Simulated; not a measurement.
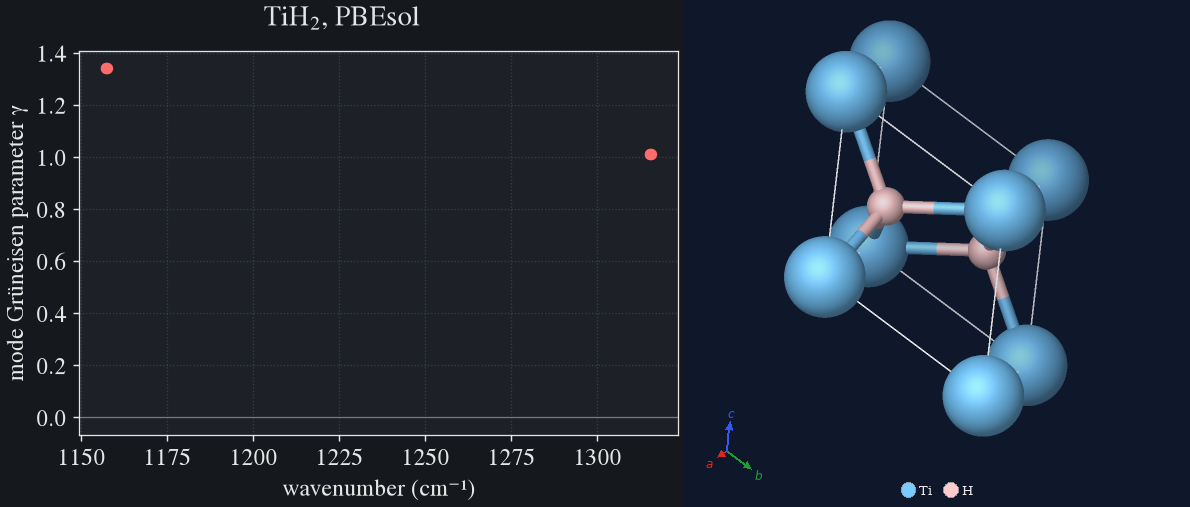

The plot gives the computed mode Grüneisen parameters against frequency for TiH₂, space group Fm-3m (No. 225). The cell is drawn beside the plot.

Structure:
```xyz
3
Lattice="-1.5488 1.5488 2.1894 1.5488 -1.5488 2.1894 1.5488 1.5488 -2.1894" Properties=species:S:1:pos:R:3 pbc="T T T"
Ti    0.0000    0.0000    0.0000
H     0.0000    1.5488    1.0947
H     1.5488    0.0000    1.0947
```

Calculation: mode Grüneisen parameters, minus d ln(frequency) over d ln(volume), from cells at 0.98 and 1.02 times the rest volume with shape and atoms relaxed, modes matched by rank; plane waves with PAW datasets, Γ-centred k mesh. Level: PBEsol, no spin polarisation.

```csv
setting,value
wave cutoff,420 eV
k mesh,18×18×18
occupations,Fermi–Dirac
smearing width,0.15 eV
phonon method,linear response
q mesh,1×1×1
```

**What range do the mode Grüneisen parameters cover, and does any mode soften under pressure?**

They run from 1.01 to 1.34; none is negative, so every mode shown stiffens under compression.

Limits of the calculation: metal sensitive to the k mesh.

Wall-clock times: PBEsol fixed-volume relaxation (2 runs, 3 atoms), 14 s each; PBEsol cell relaxation (3 atoms), 73 s; PBEsol phonon run (3 runs), 76 to 97 s each. They ran on one thread of Arm Neoverse V1 or Arm Neoverse V2. Each time covers all that its run computed. The hosts were shared, and the program was a development build.
